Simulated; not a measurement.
Start from this file.

```cif
data_structure
_symmetry_space_group_name_H-M 'P 1'
_symmetry_Int_Tables_number 1
_cell_length_a 3.7673
_cell_length_b 3.7673
_cell_length_c 5.0234
_cell_angle_alpha 90.000
_cell_angle_beta 90.000
_cell_angle_gamma 120.000
_cell_volume 61.74
loop_
_atom_site_label
_atom_site_type_symbol
_atom_site_fract_x
_atom_site_fract_y
_atom_site_fract_z
_atom_site_occupancy
Pt1 Pt 0.00000 0.00000 0.00000 1
Se1 Se 0.33333 0.66667 0.25291 1
Se2 Se 0.66667 0.33333 0.74709 1
```

**Describe what this structure looks like.**

The structure is one of PtSe₂. Space group P-3m1 (No. 164), lattice primitive hexagonal. It belongs to the family called cadmium iodide (CdI₂, 1T) type. In the cell are 1 Pt, 2 Se, which makes 1 formula unit. Pt sits among six Se in a distorted octahedral arrangement at 2.52 Å. About every Se there are three Pt in a trigonal pyramidal arrangement at 2.52 Å. The bonds build PtSe2 layers parallel to (001).

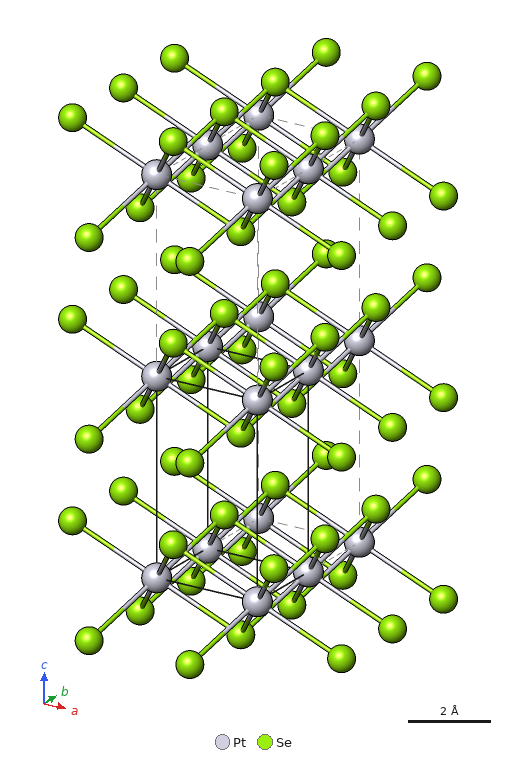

An orthographic ball-and-stick view of the structure, slightly off an axis. A 1×2×2 array of cells is drawn; the conventional unit cell has the solid edges. Some atoms of the next cells are drawn as well. Colours: platinum light grey, selenium green.

Starting structure: a structure as deposited in the Crystallography Open Database. It was relaxed at fixed volume with DFT PBEsol+D3(BJ), scalar-relativistic, plane waves, PAW.

At this level of theory the cell isn't at rest (stretched, at -5 GPa), so its distances can differ from those at equilibrium, the more so the softer the solid.

Timing: the PBEsol+D3(BJ) fixed-volume relaxation behind this (3 atoms in its input) took 30 s of wall time on one thread of Intel Xeon 6975P-C (Granite Rapids), with a peak memory of 0.54 GiB. Command: `dft run input.yaml --threads 1 --pin off --max-ram 2560MiB --backend cpu --events-out ev --progress --plain --runs-dir out`. The host was shared, so the time is rough. The program was a development build.
